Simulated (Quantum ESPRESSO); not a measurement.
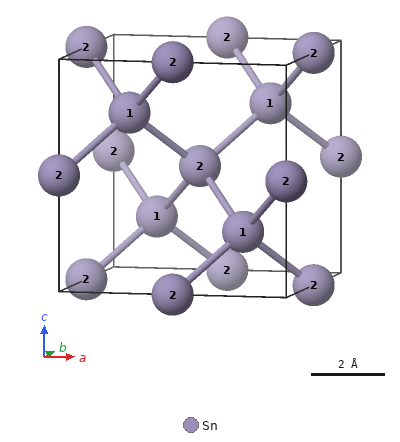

*The input geometry (ball-and-stick view of the cell 4 times as large as that of the calculation, set on its symmetry axes, seen slightly off an axis; atoms are numbered from 1 in the order of the input). An atom can appear more than once, as a periodic image.*

Near neighbours in the periodic cell (some may lie outside the picture): Sn has 4 Sn at 2.80 Å.

**Sn: geometry relaxation**

Sn (Fd-3m, 2 atoms in the cell), computed with Kohn-Sham DFT of a periodic cell, PBEsol, GBRV 1.5 PBEsol, no spin polarisation (Quantum ESPRESSO 7.5).

The structure derives from an entry of the Crystallography Open Database.

Log
```
This program is part of the open-source Quantum ESPRESSO suite
     for quantum simulation of materials; please cite
         "P. Giannozzi et al., J. Phys.:Condens. Matter 21 395502 (2009);
         "P. Giannozzi et al., J. Phys.:Condens. Matter 29 465901 (2017);
         "P. Giannozzi et al., J. Chem. Phys. 152 154105 (2020);
          URL
     in publications or presentations arising from this work. More details at

     Message from routine setup:
     using ibrav=0 with symmetry is DISCOURAGED, use correct ibrav instead

     K-points division:     npool     =       2
     Subspace diagonalization in iterative solution of the eigenvalue problem:
     a serial algorithm will be used

     G-vector sticks info
     --------------------
     sticks:   dense  smooth     PW     G-vecs:    dense   smooth      PW
     Sum        2791    1393    409                97733    34621    5329

     Using Slab Decomposition

     bravais-lattice index     =            0
     lattice parameter (alat)  =       8.6410  a.u.
     unit-cell volume          =     456.2279 (a.u.)^3
     number of atoms/cell      =            2
     number of atomic types    =            1
     number of electrons       =        28.00
     number of Kohn-Sham states=           21
     kinetic-energy cutoff     =      68.0000  Ry
     charge density cutoff     =     544.0000  Ry
     scf convergence threshold =      4.0E-10
     mixing beta               =       0.5000
     number of iterations used =            8  plain     mixing
     energy convergence thresh.=      1.0E-05
     force convergence thresh. =      4.0E-04
     Exchange-correlation= SLA  PW   PSX  PSC
                           (   1   4  10   8   0   0   0)
     nstep                     =           40

     celldm(1)=   8.641032  celldm(2)=   0.000000  celldm(3)=   0.000000
     celldm(4)=   0.000000  celldm(5)=   0.000000  celldm(6)=   0.000000

     crystal axes: (cart. coord. in units of alat)
               a(1) = (   0.000000   0.707107   0.707107 )
               a(2) = (   0.707107   0.000000   0.707107 )
               a(3) = (   0.707107   0.707107   0.000000 )

     reciprocal axes: (cart. coord. in units 2 pi/alat)
               b(1) = ( -0.707107  0.707107  0.707107 )
               b(2) = (  0.707107 -0.707107  0.707107 )
               b(3) = (  0.707107  0.707107 -0.707107 )

     PseudoPot. # 1 for Sn read from file:
     sn_pbesol_v1.4.uspp.F.UPF
     Pseudo is Ultrasoft + core correction, Zval = 14.0
     Generated by new atomic code, or converted to UPF format
     Using radial grid of  891 points,  6 beta functions with:
                l(1) =   0
                l(2) =   0
                l(3) =   1
                l(4) =   1
                l(5) =   2
                l(6) =   2
     Q(r) pseudized with  8 coefficients,  rinner =    1.350   1.350   1.350
                                                       1.350   1.350

     atomic species   valence    mass     pseudopotential
     Sn               14.00   118.71000     Sn( 1.00)

     48 Sym. Ops., with inversion, found (24 have fractional translation)

   Cartesian axes

     site n.     atom                  positions (alat units)
         1        Sn     tau(   1) = (   1.0606602   1.0606602   1.0606602  )
         2        Sn     tau(   2) = (   0.7071068   0.7071068   0.7071068  )

     number of k points=    20  Fermi-Dirac smearing, width (Ry)=  0.0037
                       cart. coord. in units 2pi/alat
        k(    1) = (   0.0000000   0.0000000   0.0000000), wk =   0.0058309
        k(    2) = (   0.1010153   0.1010153  -0.1010153), wk =   0.0466472
        k(    3) = (   0.2020305   0.2020305  -0.2020305), wk =   0.0466472
        k(    4) = (   0.3030458   0.3030458  -0.3030458), wk =   0.0466472
        k(    5) = (   0.2020305  -0.0000000   0.0000000), wk =   0.0349854
        k(    6) = (   0.3030458   0.1010153  -0.1010153), wk =   0.1399417
        k(    7) = (   0.4040610   0.2020305  -0.2020305), wk =   0.1399417
        k(    8) = (  -0.2020305  -0.4040610   0.4040610), wk =   0.1399417
        k(    9) = (  -0.1010153  -0.3030458   0.3030458), wk =   0.1399417
        k(   10) = (  -0.0000000  -0.2020305   0.2020305), wk =   0.0699708
        k(   11) = (   0.4040610  -0.0000000   0.0000000), wk =   0.0349854
        k(   12) = (   0.5050763   0.1010153  -0.1010153), wk =   0.1399417
        k(   13) = (  -0.1010153  -0.5050763   0.5050763), wk =   0.1399417
        k(   14) = (   0.0000000  -0.4040610   0.4040610), wk =   0.0699708
        k(   15) = (   0.6060915  -0.0000000   0.0000000), wk =   0.0349854
        k(   16) = (  -0.0000000  -0.6060915   0.6060915), wk =   0.0699708
        k(   17) = (   0.4040610   0.2020305   0.0000000), wk =   0.1399417
        k(   18) = (  -0.2020305  -0.4040610   0.6060915), wk =   0.2798834
        k(   19) = (  -0.1010153  -0.5050763   0.7071068), wk =   0.1399417
        k(   20) = (  -0.0000000  -0.4040610   0.6060915), wk =   0.1399417

     Dense  grid:    97733 G-vectors     FFT dimensions: (  72,  72,  72)

     Smooth grid:    34621 G-vectors     FFT dimensions: (  48,  48,  48)

     Initial potential from superposition of free atoms

     starting charge      25.9999, renormalised to      28.0000
     Starting wfcs are   18 randomized atomic wfcs +    3 random wfcs

     Self-consistent Calculation

     iteration #  1     ecut=    68.00 Ry     beta= 0.50
     Davidson diagonalization with overlap
     ethr =  1.00E-02,  avg # of iterations =  7.9

     total energy              =    -317.26537567 Ry
     estimated scf accuracy    <       2.40917355 Ry

     iteration #  2     ecut=    68.00 Ry     beta= 0.50
     Davidson diagonalization with overlap
     ethr =  8.60E-03,  avg # of iterations =  2.0

     total energy              =    -317.83036827 Ry
     estimated scf accuracy    <       0.01916034 Ry

     iteration #  3     ecut=    68.00 Ry     beta= 0.50
     Davidson diagonalization with overlap
     ethr =  6.84E-05,  avg # of iterations =  6.5

     total energy              =    -317.83376766 Ry
     estimated scf accuracy    <       0.00762055 Ry

     iteration #  4     ecut=    68.00 Ry     beta= 0.50
     Davidson diagonalization with overlap
     ethr =  2.72E-05,  avg # of iterations =  3.0

     total energy              =    -317.83515296 Ry
     estimated scf accuracy    <       0.00263050 Ry

     iteration #  5     ecut=    68.00 Ry     beta= 0.50
     Davidson diagonalization with overlap
     ethr =  9.39E-06,  avg # of iterations =  1.9

     total energy              =    -317.83499909 Ry
     estimated scf accuracy    <       0.00055166 Ry

     iteration #  6     ecut=    68.00 Ry     beta= 0.50
     Davidson diagonalization with overlap
     ethr =  1.97E-06,  avg # of iterations =  3.5

     total energy              =    -317.83506227 Ry
     estimated scf accuracy    <       0.00004974 Ry

     iteration #  7     ecut=    68.00 Ry     beta= 0.50
     Davidson diagonalization with overlap
     ethr =  1.78E-07,  avg # of iterations =  3.4

     total energy              =    -317.83509744 Ry
     estimated scf accuracy    <       0.00000456 Ry

     iteration #  8     ecut=    68.00 Ry     beta= 0.50
     Davidson diagonalization with overlap
     ethr =  1.63E-08,  avg # of iterations =  2.9

     total energy              =    -317.83509261 Ry
     estimated scf accuracy    <       0.00000638 Ry

     iteration #  9     ecut=    68.00 Ry     beta= 0.50
     Davidson diagonalization with overlap
     ethr =  1.63E-08,  avg # of iterations =  3.0

     total energy              =    -317.83509431 Ry
     estimated scf accuracy    <       0.00000622 Ry

     iteration # 10     ecut=    68.00 Ry     beta= 0.50
     Davidson diagonalization with overlap
     ethr =  1.63E-08,  avg # of iterations =  2.0

     total energy              =    -317.83509544 Ry
     estimated scf accuracy    <       0.00000007 Ry

     iteration # 11     ecut=    68.00 Ry     beta= 0.50
     Davidson diagonalization with overlap
     ethr =  2.59E-10,  avg # of iterations =  2.9

     total energy              =    -317.83509547 Ry
     estimated scf accuracy    <          3.4E-09 Ry

     iteration # 12     ecut=    68.00 Ry     beta= 0.50
     Davidson diagonalization with overlap
     ethr =  1.22E-11,  avg # of iterations =  3.0

     total energy              =    -317.83509547 Ry
     estimated scf accuracy    <          5.5E-09 Ry

     iteration # 13     ecut=    68.00 Ry     beta= 0.50
     Davidson diagonalization with overlap
     ethr =  1.22E-11,  avg # of iterations =  2.0

     total energy              =    -317.83509547 Ry
     estimated scf accuracy    <          4.8E-10 Ry

     iteration # 14     ecut=    68.00 Ry     beta= 0.50
     Davidson diagonalization with overlap
     ethr =  1.70E-12,  avg # of iterations =  2.8

     End of self-consistent calculation

          k = 0.0000 0.0000 0.0000 (  4285 PWs)   bands (ev):

   -13.8273 -13.8273 -13.8273 -13.7656 -13.7656 -13.4460 -13.4460 -13.4460
   -13.4359 -13.4359  -2.8690   7.2106   7.9202   7.9202   7.9202   9.9872
     9.9872   9.9872  12.7212  15.8197  15.8200

          k = 0.1010 0.1010-0.1010 (  4348 PWs)   bands (ev):

   -13.8409 -13.8409 -13.8224 -13.7463 -13.7463 -13.4722 -13.4722 -13.4524
   -13.4134 -13.4134  -2.6700   5.3776   7.5617   7.5617   8.4153  10.4451
    10.4451  10.8843  13.6781  14.8169  14.8169

          k = 0.2020 0.2020-0.2020 (  4317 PWs)   bands (ev):

   -13.8568 -13.8568 -13.8107 -13.7186 -13.7186 -13.4960 -13.4960 -13.4670
   -13.3960 -13.3960  -2.1037   3.2726   7.0389   7.0389   8.0746  10.9801
    10.9801  12.8596  13.9314  14.8391  14.8391

          k = 0.3030 0.3030-0.3030 (  4335 PWs)   bands (ev):

   -13.8638 -13.8638 -13.8010 -13.7046 -13.7046 -13.5063 -13.5063 -13.4793
   -13.3885 -13.3885  -1.3796   1.7318   6.7367   6.7367   7.8241  11.0566
    11.0566  13.4264  15.2913  16.1276  16.1276

          k = 0.2020-0.0000 0.0000 (  4324 PWs)   bands (ev):

   -13.8386 -13.8386 -13.8361 -13.7489 -13.7249 -13.5111 -13.4519 -13.4298
   -13.4298 -13.4091  -2.6020   5.2875   7.0320   7.0320   9.3339   9.6239
    11.2026  11.2026  13.7088  13.9895  16.0515

          k = 0.3030 0.1010-0.1010 (  4320 PWs)   bands (ev):

   -13.8631 -13.8527 -13.8163 -13.7244 -13.6915 -13.5462 -13.4792 -13.4434
   -13.4069 -13.3890  -2.1495   3.7037   6.3453   6.5231   9.3494  10.0309
    11.9303  11.9540  14.0990  15.1409  15.8382

          k = 0.4041 0.2020-0.2020 (  4330 PWs)   bands (ev):

   -13.8808 -13.8647 -13.7877 -13.6990 -13.6771 -13.5545 -13.5068 -13.4770
   -13.3888 -13.3700  -1.4234   2.0764   5.7060   6.3142   9.0822  10.7280
    11.9319  12.6588  14.9447  16.2441  16.7398

          k =-0.2020-0.4041 0.4041 (  4340 PWs)   bands (ev):

   -13.8846 -13.8712 -13.7715 -13.6904 -13.6819 -13.5298 -13.5286 -13.5010
   -13.3786 -13.3668  -1.0583   1.4734   5.3840   6.4592   8.9675  10.9558
    11.6208  13.9285  15.1969  15.7176  15.8560

          k =-0.1010-0.3030 0.3030 (  4315 PWs)   bands (ev):

   -13.8734 -13.8701 -13.7837 -13.7125 -13.6851 -13.5318 -13.5043 -13.4865
   -13.3824 -13.3784  -1.6853   2.5778   5.4811   6.9114   9.0766  11.2068
    11.2255  12.7478  14.3293  14.9836  17.0065

          k =-0.0000-0.2020 0.2020 (  4345 PWs)   bands (ev):

   -13.8586 -13.8515 -13.8112 -13.7336 -13.7142 -13.5079 -13.4895 -13.4460
   -13.4126 -13.3904  -2.3446   4.2085   6.1845   7.4696   9.1040  10.5898
    10.7350  11.9282  14.0222  14.7584  14.9494

          k = 0.4041-0.0000 0.0000 (  4316 PWs)   bands (ev):

   -13.8614 -13.8614 -13.8246 -13.7023 -13.6451 -13.6037 -13.4968 -13.4222
   -13.3956 -13.3956  -1.8118   3.1347   5.9783   5.9783   8.6126   9.8074
    13.1939  13.1939  13.9865  16.4066  16.7515

          k = 0.5051 0.1010-0.1010 (  4315 PWs)   bands (ev):

   -13.8839 -13.8717 -13.7874 -13.6711 -13.6374 -13.6120 -13.5292 -13.4654
   -13.3794 -13.3662  -1.1424   1.9633   5.2099   5.7308   8.8809   9.9780
    12.9729  13.6250  16.2777  16.8745  17.4454

          k =-0.1010-0.5051 0.5051 (  4321 PWs)   bands (ev):

   -13.9014 -13.8783 -13.7489 -13.6431 -13.6324 -13.6126 -13.5620 -13.5065
   -13.3693 -13.3467  -0.5173   1.1247   4.4962   5.8602   9.0080  11.7126
    12.6847  13.1965  14.9949  16.0211  17.5485

          k = 0.0000-0.4041 0.4041 (  4309 PWs)   bands (ev):

   -13.8976 -13.8786 -13.7476 -13.6785 -13.6466 -13.5651 -13.5558 -13.5122
   -13.3686 -13.3527  -0.9797   1.6987   4.4662   6.3264   9.2742  12.3305
    12.3493  12.5813  14.5041  14.5705  17.9003

          k = 0.6061-0.0000 0.0000 (  4308 PWs)   bands (ev):

   -13.8777 -13.8777 -13.7772 -13.6990 -13.6355 -13.5622 -13.5557 -13.4755
   -13.3700 -13.3700  -0.5359   1.1510   5.4024   5.4024   8.4341   8.8831
    15.1463  15.1463  16.1178  17.8291  17.9312

          k =-0.0000-0.6061 0.6061 (  4314 PWs)   bands (ev):

   -13.8927 -13.8803 -13.7404 -13.7064 -13.6045 -13.5951 -13.5462 -13.5137
   -13.3661 -13.3541   0.1423   0.4221   4.8126   5.4504   8.6801   9.6333
    14.6104  14.8535  15.7929  16.8998  18.1210

          k = 0.4041 0.2020 0.0000 (  4316 PWs)   bands (ev):

   -13.8758 -13.8741 -13.7866 -13.7006 -13.6558 -13.5829 -13.5035 -13.4734
   -13.3790 -13.3755  -1.5916   2.6355   5.2344   6.2587   9.9511  10.1041
    11.6277  12.9535  14.8428  16.1090  16.8185

          k =-0.2020-0.4041 0.6061 (  4325 PWs)   bands (ev):

   -13.8954 -13.8806 -13.7495 -13.6733 -13.6406 -13.5922 -13.5388 -13.5103
   -13.3680 -13.3539  -0.8528   1.4965   4.7178   5.8537   9.9437  10.7825
    12.1572  13.3430  14.8089  16.2569  16.9259

          k =-0.1010-0.5051 0.7071 (  4304 PWs)   bands (ev):

   -13.8910 -13.8886 -13.7416 -13.6692 -13.6381 -13.5795 -13.5654 -13.5113
   -13.3589 -13.3568  -0.4107   1.0597   4.8558   5.1937   9.6738   9.9233
    12.7416  14.4413  16.0672  16.8516  18.1445

          k =-0.0000-0.4041 0.6061 (  4318 PWs)   bands (ev):

   -13.9026 -13.8895 -13.7168 -13.6466 -13.6273 -13.5939 -13.5879 -13.5333
   -13.3574 -13.3446  -0.1295   0.7723   4.4334   5.2630  10.0132  11.7620
    12.3572  12.3600  15.5773  16.5799  18.3549

     the Fermi energy is     7.7723 ev

!    total energy              =    -317.83509547 Ry
     estimated scf accuracy    <          8.8E-11 Ry
     smearing contrib. (-TS)   =      -0.00014450 Ry
     internal energy E=F+TS    =    -317.83495097 Ry

     The total energy is F=E-TS. E is the sum of the following terms:
     one-electron contribution =    -154.38938292 Ry
     hartree contribution      =      94.48474129 Ry
     xc contribution           =     -85.13332974 Ry
     ewald contribution        =    -172.79697961 Ry

     convergence has been achieved in  14 iterations

     Forces acting on atoms (cartesian axes, Ry/au):

     atom    1 type  1   force =     0.00000000    0.00000000    0.00000000
     atom    2 type  1   force =     0.00000000    0.00000000    0.00000000

     Total force =     0.000000     Total SCF correction =     0.000000

     Computing stress (Cartesian axis) and pressure

          total   stress  (Ry/bohr**3)                   (kbar)     P=       12.89
   0.00008764  -0.00000000  -0.00000000           12.89       -0.00       -0.00
  -0.00000000   0.00008764   0.00000000           -0.00       12.89        0.00
  -0.00000000   0.00000000   0.00008764           -0.00        0.00       12.89

     BFGS Geometry Optimization
     Energy error            =      0.0E+00 Ry
     Gradient error          =      0.0E+00 Ry/Bohr

     bfgs converged in   1 scf cycles and   0 bfgs steps
     (criteria: energy <  1.0E-05 Ry, force <  4.0E-04 Ry/Bohr)

     End of BFGS Geometry Optimization

     Final energy             =    -317.8350954681 Ry
Begin final coordinates

ATOMIC_POSITIONS (angstrom)
Sn               4.8500142000        4.8500142000        4.8500142000
Sn               3.2333428000        3.2333428000        3.2333428000
End final coordinates

=------------------------------------------------------------------------------=
   JOB DONE.
=------------------------------------------------------------------------------=
```

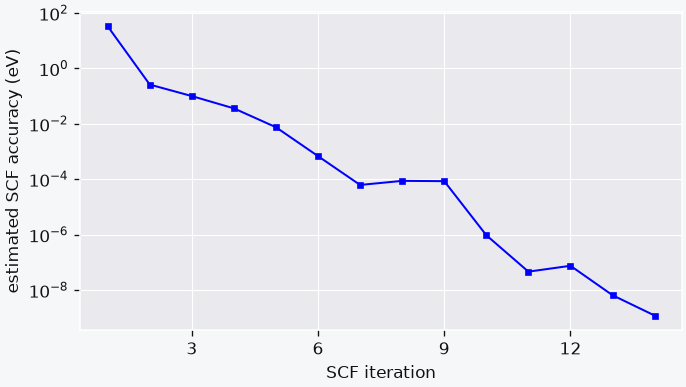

*Convergence of the self-consistent field: estimated SCF accuracy against the iteration.*

The field takes 14 iterations in all.

This output came from the following input.

The input
```
&CONTROL
  calculation = 'relax'
  prefix = 'pwscf'
  outdir = './tmp'
  pseudo_dir = './pseudo'
  tprnfor = .true.
  tstress = .true.
  disk_io = 'low'
  nstep = 40
  forc_conv_thr = 0.0004
  etot_conv_thr = 1d-05
/
&SYSTEM
  ibrav = 0
  nat = 2
  ntyp = 1
  ecutwfc = 68
  ecutrho = 544
  nbnd = 21
  occupations = 'smearing'
  smearing = 'fd'
  degauss = 0.00367493
/
&ELECTRONS
  conv_thr = 4d-10
  electron_maxstep = 120
  mixing_beta = 0.5
/
&IONS
  ion_dynamics = 'bfgs'
/
ATOMIC_SPECIES
Sn   118.7100 sn_pbesol_v1.4.uspp.F.UPF
CELL_PARAMETERS angstrom
   0.0000000000    3.2333428000    3.2333428000
   3.2333428000    0.0000000000    3.2333428000
   3.2333428000    3.2333428000    0.0000000000
ATOMIC_POSITIONS angstrom
Sn     4.8500142000    4.8500142000    4.8500142000
Sn     3.2333428000    3.2333428000    3.2333428000
K_POINTS automatic
7 7 7 0 0 0
```

Launched with:
```bash
OMP_NUM_THREADS=1 mpirun -n 2 pw.x -nk 2 -in pw.in > pw.out
```

Summary

| quantity | value |
| --- | --- |
| outcome | converged |
| space group (tolerance 0.01 Å) | Fd-3m (227) |
| electrons treated | 28 |
| free energy | −4324.3668 eV |
| Fermi energy | 7.772 eV |
| gap on the k-point mesh | none (metallic) |
| pressure | 1.29 GPa |
| final volume | 67.61 Å³ |
| largest force (length of the vector) | under 0.001 eV/Å |
| hardware | 2 threads of Intel Xeon (Sapphire Rapids), 16 GiB of memory available, shared host |
| wall time | 28 s (CPU time 55 s) |
| peak memory | 0.5 GiB |
